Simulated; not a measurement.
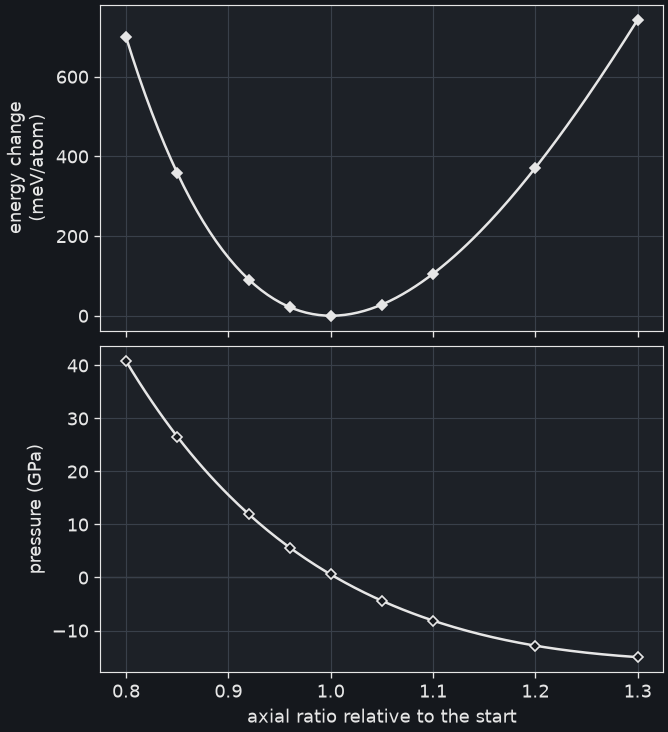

The plot gives the computed energy change and pressure against relative axial ratio for BN, space group Fmm2 (No. 42).

Structure:
```
CELL_PARAMETERS angstrom
0.00000 3.49532 2.16609
1.25163 0.00000 2.16609
1.25163 3.49532 0.00000
ATOMIC_POSITIONS crystal
B 0.00005 0.00005 0.99995
N 0.66665 0.66665 0.33335
```

How it was computed, with an electronic-structure code: deformation of a crystal at fixed volume, lengths along the axis scaled against those across it, fractional coordinates fixed, by plane-wave density functional theory with PAW datasets, free energies less that of the undisturbed cell, pressure positive in compression; scalar-relativistic. Level: PBEsol, no spin polarisation.

| setting | value |
| --- | --- |
| wave cutoff | 420 eV |
| k mesh | 12×12×12 |
| occupations | Gaussian |
| smearing width | 0.05 eV |
| k shift | (0, 0, 0) (mesh steps) |
| start | as given |
| path | axial |
| axis direction | (0, 0, 1) (Cartesian unit vector) |

**At which relative axial ratio is the energy change least?**

The lowest computed point is at relative axial ratio 1.00 (0 meV/atom), in a single well.

**Read off the course of the pressure.**

It falls from 40.8 GPa at relative axial ratio 0.80 to −15.0 GPa at 1.30, and changes sign near 1.01.

Caveats: reference crystal is not relaxed; the atomic fractions, and in a volume scan the shape, are frozen while scaling, which makes layered, chain and framework solids too stiff.

The computed values:

```tsv
axial ratio relative to the start	energy change (meV/atom)	pressure (GPa)
0.80	699	40.8
0.85	358	26.6
0.92	91	11.9
0.96	21	5.6
1.00	0	0.6
1.05	28	-4.4
1.10	105	-8.1
1.20	371	-12.9
1.30	743	-15.0
```

Timing: 9 of the runs behind this (PBEsol single point; inputs of 2 atoms) took 3.8 to 5.9 s of wall time each (median 4 s), on one thread of Arm Neoverse V2. Launch command: `dft run input.yaml --threads 1 --pin off --max-ram 2560MiB --backend cpu --events-out ev --progress --plain --runs-dir out`. The hosts were shared, and the program was a development build.
